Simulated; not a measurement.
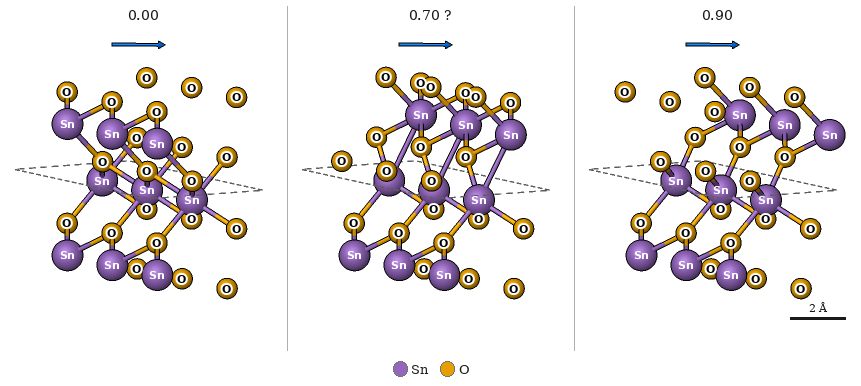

Solid SnO2 (P4_2/mnm): the crystal above a cut along the (1 0 0) plane of the conventional cell (between a plane of Sn below and one of O above, 0.93 Å apart) is slid rigidly by fractions of an in-plane lattice vector 5.81 Å long (a generalised stacking fault). One cut stands in each cell, which starts 9.7 Å high; nothing is relaxed, and the dashed outline marks the cut, the arrow on top the direction of slip. The picture is a ball-and-stick view of the layers on both sides of the cut, seen from the side, nearly along the cut plane.

These are results of an electronic-structure code, DFT PBE, scalar-relativistic, plane waves, PAW, not measurements. Settings: plane-wave cutoff 420 eV; k-point mesh 6 × 8 × 3; occupations gaussian; smearing width 0.05 eV; no spin polarisation. Energies (free energies at the smearing named) are counted from the relaxed crystal.

| slip (fraction of the lattice vector) | γ (mJ/m²) |
| --- | --- |
| 0.00 | 0 |
| 0.10 | 2707 |
| 0.20 | 14995 |
| 0.30 | 25218 |
| 0.40 | 13441 |
| 0.50 | 5474 |
| 0.60 | 4777 |
| 0.70 | ? |
| 0.80 | 4375 |
| 0.90 | 1531 |

Estimate the missing energy from the other rows, and compare with the calculation.

A straight line between the two neighbours gives 4576 mJ/m². A cubic through the four nearest rows (0.50, 0.60, 0.80, 0.90) gives, with Lagrange weights, (−0.1667)(5474) + (0.6667)(4777) + (0.6667)(4375) + (−0.1667)(1531) = 4934 mJ/m². The calculation gives 5227 mJ/m², so the cubic is 293 mJ/m² too low and the straight line 651 mJ/m² too low, as the curve bends downwards here. The cubic misses by much of the step between rows, so the curve changes faster here than four points can follow.

The whole profile:

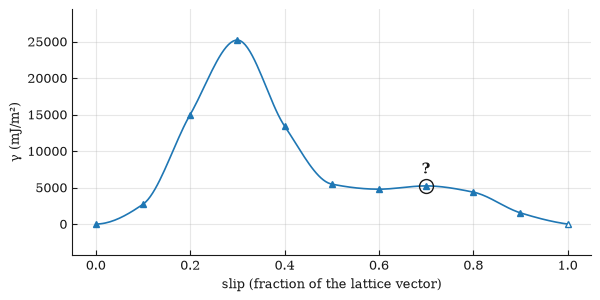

Timing: 10 of the runs behind this (PBE single point; inputs of 12 atoms) took 4.8 to 14 s of wall time each (median 12 s), on 2 threads of AMD EPYC 9R45 (Zen 5). Launch command: `dft run input.yaml --threads 2 --pin off --max-ram 5120MiB --backend cpu --events-out ev --progress --plain --runs-dir out`. The hosts were shared with other jobs. The program was a development build.
